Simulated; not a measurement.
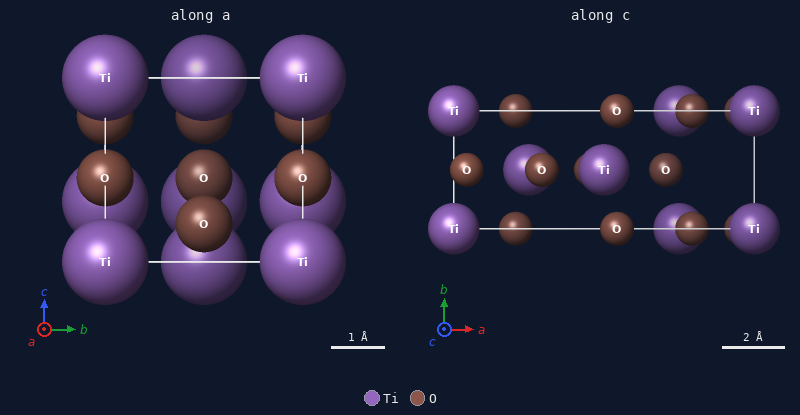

A spheres-only rendering, viewed along the a axis and along the c axis. The frame is the conventional unit cell; atoms at its boundary are shown with their periodic copies. Some neighbours outside the box are added.

TiO$_{2}$, space group Cm (No. 8), a = 10.41 Å, b = 3.80 Å, c = 3.80 Å, α = 90.00°, β = 111.40°, γ = 90.00°.

Method used: DFT PBE, scalar-relativistic, plane waves, PAW. It ran with a 420 eV plane-wave basis, k-points about 0.23 Å⁻¹ apart, Gaussian smearing of 0.05 eV, no spin polarisation.

> Classify it as metallic or gapped, with the value.

A semiconductor at this level, with a gap of 2.34 eV on the k-mesh (the true edges may lie between mesh points, so the gap can be somewhat smaller).

> Give the pressure and its sign.

The computed pressure is 5.6 GPa (compressed: it would expand). The stress isn't hydrostatic: its largest component is 16.4 GPa in size.

The cell started as a structure as deposited in the Crystallography Open Database. The cell was then strained or its atoms displaced on purpose. It was run through an electronic-structure code as a DFT input.

At this level of theory the cell isn't at rest (compressed, at 6 GPa and force components up to 4.5 eV/Å), so its distances can differ from those at equilibrium, the more so the softer the solid.

The PBE single point behind this (6 atoms in its input) took 33 s on 2 threads of AMD EPYC 7R43 (Zen 3), with a peak memory of 0.73 GiB. Command: `dft run input.yaml --threads 2 --pin off --max-ram 5120MiB --backend cpu --events-out ev --progress --plain --runs-dir out`. The host was shared, and the program was a development build.
